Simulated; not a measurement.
# Geometry relaxation, with input and output: Ti16Si (part 1 of 2)

- system: Ti16Si (slab, 17 atoms in the cell)
- method: DFT PBE, scalar-relativistic, plane waves, PAW, PAW set soft_1, no spin polarisation

The structure derives from an entry of the Crystallography Open Database. The input holds or restrains some coordinates.

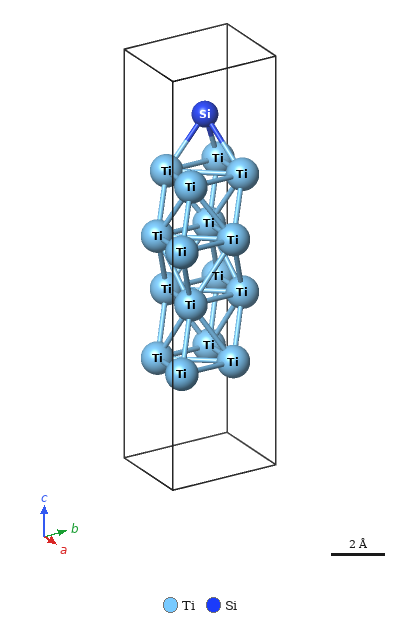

The structure as given in the input (ball-and-stick view of the cell of the calculation, with the vacuum cut short, seen slightly off an axis). An atom can appear more than once, as a periodic image.

Input file:
```yaml
crystal:
  lattice:
    - [5.8763264169, 0.0, 0.0]
    - [-2.9381632085, 5.089047958, 0.0]
    - [0.0, 0.0, 22.4042080656]
  atoms:
    - { symbol: Ti, position: [0.3333333333, 0.1666666667, 0.1785378884] }
    - { symbol: Ti, position: [0.3333333333, 0.6666666667, 0.1785378884] }
    - { symbol: Ti, position: [0.8333333333, 0.1666666667, 0.1785378884] }
    - { symbol: Ti, position: [0.8333333333, 0.6666666667, 0.1785378884] }
    - { symbol: Ti, position: [0.1666666667, 0.3333333333, 0.2823234229] }
    - { symbol: Ti, position: [0.1666666667, 0.8333333333, 0.2823234229] }
    - { symbol: Ti, position: [0.6666666667, 0.3333333333, 0.2823234229] }
    - { symbol: Ti, position: [0.6666666667, 0.8333333333, 0.2823234229] }
    - { symbol: Ti, position: [0.3333333333, 0.1666666667, 0.3901740009] }
    - { symbol: Ti, position: [0.3333333333, 0.6666666667, 0.3901740009] }
    - { symbol: Ti, position: [0.8333333333, 0.1666666667, 0.3901740009] }
    - { symbol: Ti, position: [0.8333333333, 0.6666666667, 0.3901740009] }
    - { symbol: Ti, position: [0.1666666667, 0.3333333333, 0.4867035708] }
    - { symbol: Ti, position: [0.1666666667, 0.8333333333, 0.4867035708] }
    - { symbol: Ti, position: [0.6666666667, 0.3333333333, 0.4867035708] }
    - { symbol: Ti, position: [0.6666666667, 0.8333333333, 0.4867035708] }
    - { symbol: Si, position: [0.25, 0.6666666667, 0.5749422711] }
basis:
  ecutwfc: 420
kpoints:
  mp_grid: { grid: [6, 6, 1] }
hamiltonian:
  xc: pbe
  pseudopotentials: { kind: paw, paw: { folder: soft_1 } }
scf:
  occupations: { method: gaussian, width: 0.1 }
output:
  forces: true
  eigenvalues: true
relax:
  adjacent_minimum: "off"
  f_tol: 0.025
  max_steps: 16
  constraints:
    - { sites: [0, 1, 2, 3, 4, 5, 6, 7, 8, 9, 10, 11, 12, 13, 14, 15] }
    - { sites: [16], fix: xy }
efield:
  axis: 3
  dipole_correction: true
  ramp_width: 0.04
```

Launched with:
```bash
dft run input.yaml --threads 4 --pin off --max-ram 12288MiB --backend cpu --events-out ev --progress --plain --runs-dir out
```

Output:
```
Engine: dft, aarch64-unknown-linux-gnu
Pseudopotentials: kind: paw
Pseudopotential: Ti, paw, valence charge 12, recommended cutoff 420 eV (normal), [file]
Pseudopotential: Si, paw, valence charge 4, recommended cutoff 420 eV (normal), [file]
Functional definition: PBE
  parameter kappa = 0.804
  parameter beta = 0.06672455060314922
  exchange = pbe_x(kappa = kappa, mu = beta*pi^2/3)
  correlation = pbe_c(beta = beta)
Crystal: 17 atoms, lattice volume = 669.996 Å³
Basis set: ecut = 420 eV, 13071 PW (Γ), exchange–correlation on 80×80×300 points (8 copies of the dense FFT grid, shifted against one another)
Bands: 118, of which v1, the nominal top of the filled ones, is band 98 counted from 1 (97 counted from 0)
Symmetry: 1 space group operations
Space group: P1 (ITA 1), of the structure as read, at distance tolerance 8.8e-5 Å
k-points: 20 of 36 (time reversal used)
Non-local potential: Ti, projectors of the file, l = 0: 3, l = 1: 2, l = 2: 3, l = 3: 1
Non-local potential: Si, projectors of the file, l = 0: 2, l = 1: 2, l = 2: 1
PAW form: soft (Blöchl's): semilocal exchange-correlation on the pseudo side does not see the compensation charge
PAW one-centre angular grid: Ti, 590 points (default); XC on 64 Gauss nodes
PAW one-centre angular grid: Si, 110 points (default); XC on 64 Gauss nodes
Initial density: superposition of atomic densities (neutral atoms: chi_scale 0, normalization atom)
Initial wavefunctions: pseudopotential atomic-orbital guess
Functional: x = pbe(κ = 0.804, μ = 0.2195149727645171), c = pbe(β = 0.06672455060314922)
SCF iter   1: F=—  HF=-40636.071082 eV  |F-HF|=—  |Δ(HF+E_count)|=         —  Δρ=5.61e-2  dr2=2.77e2  ethr=3.10e-3  p=-0.000 e·Å  D=-1.75e-8 V/Å  ΔV_dip=0.00 eV  dr2_dipole=1.23e1  V_vac-E_F(+/−)=7.97/7.97 eV  ⟨swp⟩=9.6  Hψ=11213  notcnv=0
efield: sawtooth ramp at fractional position 0.8567 (placed from the atoms, in the widest stretch of the axis that holds none; the zero of the levels goes with the place), width 0.0400; the density the first Hamiltonian is built on has a dipole p = -0.000 e·Å; the dipole correction subtracts the counter field D = -1.75e-8 V/Å, which shifts the + side's vacuum level by +0.00 eV against the − side's; the planar-averaged density in the ramp window peaks in size at 3.3e-6 e/Å³
preconditioner: auto → LDOS  [metal: Δε(μ)=0.009 eV  Ē_g=2.696 eV  σ=0.100 eV  W_gap=0.05  n_scr=122 (ndim 8)  ℏωp=11.8 eV  f_vac=0.466  D(μ)=27.98/eV (n_scr^D=252)  β→1.0]
SCF iter   2: F=—  HF=-40632.197611 eV  |F-HF|=—  |Δ(HF+E_count)|=    3.87e0  Δρ=6.20e-2  dr2=3.84e2  ethr=3.10e-3  p=-0.704 e·Å  D=-1.90e-1 V/Å  ΔV_dip=4.26 eV  dr2_dipole=1.95e2  V_vac-E_F(+/−)=5.79/1.53 eV  ⟨swp⟩=8.3  Hψ=8444  notcnv=0  defer=79
SCF iter   3: F=—  HF=-40623.516880 eV  |F-HF|=—  |Δ(HF+E_count)|=    8.68e0  Δρ=1.53e-2  dr2=1.64e1  ethr=3.10e-3  p=-0.093 e·Å  D=-2.52e-2 V/Å  ΔV_dip=0.57 eV  dr2_dipole=3.33e0  V_vac-E_F(+/−)=6.12/5.55 eV  ⟨swp⟩=7.3  Hψ=6867  notcnv=0  defer=118
SCF iter   4: F=—  HF=-40623.136301 eV  |F-HF|=—  |Δ(HF+E_count)|=   3.81e-1  Δρ=5.57e-3  dr2=5.10e-1  ethr=3.10e-3  p=-0.097 e·Å  D=-2.62e-2 V/Å  ΔV_dip=0.59 eV  dr2_dipole=8.33e-2  V_vac-E_F(+/−)=5.28/4.69 eV  ⟨swp⟩=4.7  Hψ=3618  notcnv=0  defer=88
SCF iter   5: F=—  HF=-40623.107936 eV  |F-HF|=—  |Δ(HF+E_count)|=   2.84e-2  Δρ=2.42e-3  dr2=3.72e-1  ethr=2.60e-4  p=-0.089 e·Å  D=-2.42e-2 V/Å  ΔV_dip=0.54 eV  dr2_dipole=1.96e-1  V_vac-E_F(+/−)=5.14/4.60 eV  ⟨swp⟩=3.0  Hψ=3643  notcnv=0  defer=92
SCF iter   6: F=—  HF=-40623.107268 eV  |F-HF|=—  |Δ(HF+E_count)|=   6.68e-4  Δρ=7.13e-4  dr2=9.59e-3  ethr=1.90e-4  p=-0.086 e·Å  D=-2.32e-2 V/Å  ΔV_dip=0.52 eV  dr2_dipole=1.31e-4  V_vac-E_F(+/−)=5.09/4.57 eV  ⟨swp⟩=2.1  Hψ=2992  notcnv=0  defer=90
SCF iter   7: F=—  HF=-40623.107545 eV  |F-HF|=—  |Δ(HF+E_count)|=   2.77e-4  Δρ=3.09e-4  dr2=2.55e-3  ethr=4.89e-6  p=-0.090 e·Å  D=-2.43e-2 V/Å  ΔV_dip=0.54 eV  dr2_dipole=1.02e-5  V_vac-E_F(+/−)=5.06/4.51 eV  ⟨swp⟩=2.8  Hψ=3206  notcnv=0  defer=91
SCF iter   8: F=—  HF=-40623.107987 eV  |F-HF|=—  |Δ(HF+E_count)|=   4.43e-4  Δρ=1.83e-4  dr2=1.87e-3  ethr=1.30e-6  p=-0.096 e·Å  D=-2.60e-2 V/Å  ΔV_dip=0.58 eV  dr2_dipole=3.93e-4  V_vac-E_F(+/−)=5.05/4.47 eV  ⟨swp⟩=2.4  Hψ=3141  notcnv=0  defer=90
SCF iter   9: F=—  HF=-40623.108011 eV  |F-HF|=—  |Δ(HF+E_count)|=   2.40e-5  Δρ=6.80e-5  dr2=1.44e-4  ethr=9.52e-7  p=-0.098 e·Å  D=-2.65e-2 V/Å  ΔV_dip=0.59 eV  dr2_dipole=4.53e-6  V_vac-E_F(+/−)=5.05/4.46 eV  ⟨swp⟩=1.6  Hψ=2329  notcnv=0  defer=90
SCF iter  10: F=-40623.108018 eV  HF=-40623.108020 eV  |F-HF|=1.37e-6  |Δ(HF+E_count)|=   8.42e-6  Δρ=2.12e-5  dr2=7.48e-6  ethr=7.97e-9  p=-0.100 e·Å  D=-2.69e-2 V/Å  ΔV_dip=0.60 eV  dr2_dipole=1.31e-7  V_vac-E_F(+/−)=5.05/4.45 eV  ⟨swp⟩=21.4  Hψ=13508  notcnv=0
SCF 1 converged in 10 iterations: F = -40623.108018 eV  dr2 = 7.48e-6
  greatest PAW one-centre occupation: 0.999 electrons in one spin orbital (limit 2), on the Ti atom at site 5 (counted from 0), in its partial waves of l = 0
relax step   1: F+E_penalty+E_count = -40623.10801847 eV  Δ(F+E_penalty+E_count) = +0.000e0 eV  max|allowed force component| = 7.329e-2 eV/Å  Δτ_max = 0.0000 Å  (10 SCF iters, dr2 threshold 1.56e-5 eV, accepted)
Initial density: handed on by an earlier stage of this run
Initial wavefunctions: those handed on with the density
iter 1 solved again at ethr=9.84e-7 eV; its pass at ethr=3.10e-3 eV (dr2=1.93e-3 eV) is discarded
SCF iter   1: F=—  HF=-40623.108428 eV  |F-HF|=—  |Δ(HF+E_count)|=         —  Δρ=2.32e-4  dr2=2.01e-3  ethr=9.84e-7  p=-0.100 e·Å  D=-2.69e-2 V/Å  ΔV_dip=0.60 eV  dr2_dipole=6.08e-4  V_vac-E_F(+/−)=5.05/4.45 eV  ⟨swp⟩=1.4  Hψ=5610  notcnv=0
efield: sawtooth ramp at fractional position 0.8567 (handed on by an earlier solve), width 0.0400; the density the first Hamiltonian is built on has a dipole p = -0.100 e·Å; the dipole correction subtracts the counter field D = -2.69e-2 V/Å, which shifts the + side's vacuum level by +0.60 eV against the − side's; the planar-averaged density in the ramp window peaks in size at 9.5e-6 e/Å³
preconditioner: auto → LDOS  [metal: Δε(μ)=0.030 eV  Ē_g=2.280 eV  σ=0.100 eV  W_gap=0.16  n_scr=122 (ndim 8)  ℏωp=11.8 eV  f_vac=0.477  D(μ)=28.27/eV (n_scr^D=252)  β→1.0]
SCF iter   2: F=—  HF=-40623.108394 eV  |F-HF|=—  |Δ(HF+E_count)|=   3.38e-5  Δρ=2.07e-4  dr2=8.02e-4  ethr=9.84e-7  p=-0.099 e·Å  D=-2.69e-2 V/Å  ΔV_dip=0.60 eV  dr2_dipole=8.28e-5  V_vac-E_F(+/−)=5.05/4.45 eV  ⟨swp⟩=2.0  Hψ=2978  notcnv=0
SCF iter   3: F=—  HF=-40623.108344 eV  |F-HF|=—  |Δ(HF+E_count)|=   5.05e-5  Δρ=3.77e-5  dr2=2.94e-5  ethr=4.09e-7  p=-0.100 e·Å  D=-2.69e-2 V/Å  ΔV_dip=0.60 eV  dr2_dipole=5.43e-6  V_vac-E_F(+/−)=5.05/4.45 eV  ⟨swp⟩=2.1  Hψ=2974  notcnv=0
SCF iter   4: F=—  HF=-40623.108330 eV  |F-HF|=—  |Δ(HF+E_count)|=   1.37e-5  Δρ=7.56e-6  dr2=7.28e-7  ethr=1.50e-8  p=-0.100 e·Å  D=-2.70e-2 V/Å  ΔV_dip=0.60 eV  dr2_dipole=3.96e-8  V_vac-E_F(+/−)=5.05/4.45 eV  ⟨swp⟩=3.0  Hψ=3126  notcnv=0
SCF iter   5: F=—  HF=-40623.108331 eV  |F-HF|=—  |Δ(HF+E_count)|=   3.64e-7  Δρ=3.67e-6  dr2=2.71e-7  ethr=5.10e-11  p=-0.100 e·Å  D=-2.70e-2 V/Å  ΔV_dip=0.61 eV  dr2_dipole=1.98e-8  V_vac-E_F(+/−)=5.05/4.44 eV  ⟨swp⟩=11.2  Hψ=9185  notcnv=0
SCF iter   6: F=-40623.108331 eV  HF=-40623.108331 eV  |F-HF|=2.52e-8  |Δ(HF+E_count)|=   7.34e-8  Δρ=1.66e-6  dr2=5.85e-8  ethr=5.10e-11  p=-0.100 e·Å  D=-2.70e-2 V/Å  ΔV_dip=0.61 eV  dr2_dipole=5.39e-11  V_vac-E_F(+/−)=5.05/4.44 eV  ⟨swp⟩=3.4  Hψ=7610  notcnv=0
SCF 2 converged in 6 iterations: F = -40623.108331 eV  dr2 = 5.85e-8
relax step   2: F+E_penalty+E_count = -40623.10833073 eV  Δ(F+E_penalty+E_count) = -3.123e-4 eV  max|allowed force component| = 9.006e-3 eV/Å  Δτ_max = 0.0075 Å  (6 SCF iters, accepted)
```

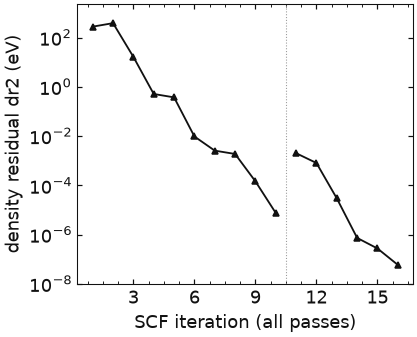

Convergence of the self-consistent field: density residual dr2 against the SCF iteration. The dotted lines part the SCF passes of the relaxation: geometry steps, rejected trials and re-solves on a re-selected basis. The passes take 10 and 6 iterations.

```
SCF converged after 6 iterations
Free energy (F): -40623.108331 eV
Harris-Foulkes:  -40623.108331 eV  (|F-HF|=2.52e-8)
Internal energy: -40622.966977 eV  (E = F + TS)
E sigma→0 (E₀):  -40623.037654 eV
Entropy (-TS):   -0.141354 eV (-8.315 meV/atom)
Fermi energy:    3.168633 eV
Dipole field:    D = -0.027034 V/Å  (p = -0.100095 e·Å, saw-weighted, corrected)
Work function:   Φ+ = 5.0499 eV   Φ− = 4.4442 eV
Levels:          The Fermi level and band energies are counted from a zero that moves with the ramp; work functions are not
--- Per-component energies (eV) ---
  E_band       = -4478.273663
  E_kinetic    = 4527.743415
  E_local      = -161869.958811  (includes V_loc(G=0)·N_el)
  E_nonlocal   = 993.006785
  E_hartree    = 78510.863795
  E_xc         = -1905.251920
  E_vxc        = -2361.555609  (∫ρ·V_xc dr)
  E_paw        = -17186.396954  (= ΣΔE_a)
  E_vpaw       = -2784.818649  (= ΣTr[D̂ρ^β])
  E_aug_tail   = -0.001251  (compensation charges beyond the density's cutoff)
  E_efield     = 0.001353  (sawtooth field / dipole correction)
  E_vefield    = -4.437527  (∫n·V_field dr)
  E_ewald      = 56307.026612
  E_smearing   = -0.141354  (= −TS)
  E_closure    = 0.000000  (closes the sum)
  Σ components = -40623.108331   (vs F -40623.108331, Δ=0.00e0)
--- Forces (eV/Å), atoms counted from 1 ---
  atom   1  Ti    -0.01093024    -0.00707133     0.59174824
  atom   2  Ti     0.00080126    -0.00146411     0.60317908
  atom   3  Ti     0.00572845    -0.00028599     0.59080917
  atom   4  Ti     0.00424196     0.00976170     0.59154860
  atom   5  Ti     0.00436963    -0.02165841    -0.55902292
  atom   6  Ti    -0.00982575     0.01223235    -0.51708043
  atom   7  Ti     0.01056402    -0.00751804    -0.58446862
  atom   8  Ti     0.01008192     0.00773707    -0.56709132
  atom   9  Ti     0.00198462     0.01778039    -0.25883216
  atom  10  Ti     0.15121291    -0.02330022    -0.61335118
  atom  11  Ti    -0.08540348     0.01902256    -0.20911913
  atom  12  Ti    -0.05406800    -0.03558910    -0.24908727
  atom  13  Ti    -0.24241026     0.45120883     0.44873139
  atom  14  Ti    -0.33187751     0.12213101    -0.87932042
  atom  15  Ti     0.29577927     0.11098987     0.83733388
  atom  16  Ti    -0.68261771    -0.29413367     0.78284886
  atom  17  Si     0.93236331    -0.35984450    -0.00900605
  max |Σ_I F_I| component: 1.80e-4 eV/Å
--- Band table (eV; the first three rows and the last of 20) ---
```

Cost: the PBE relaxation behind this (17 atoms in its input) took 96 s on 4 threads of Arm Neoverse V2, with a peak memory of 2.4 GiB. The host was shared, and the program was a development build.
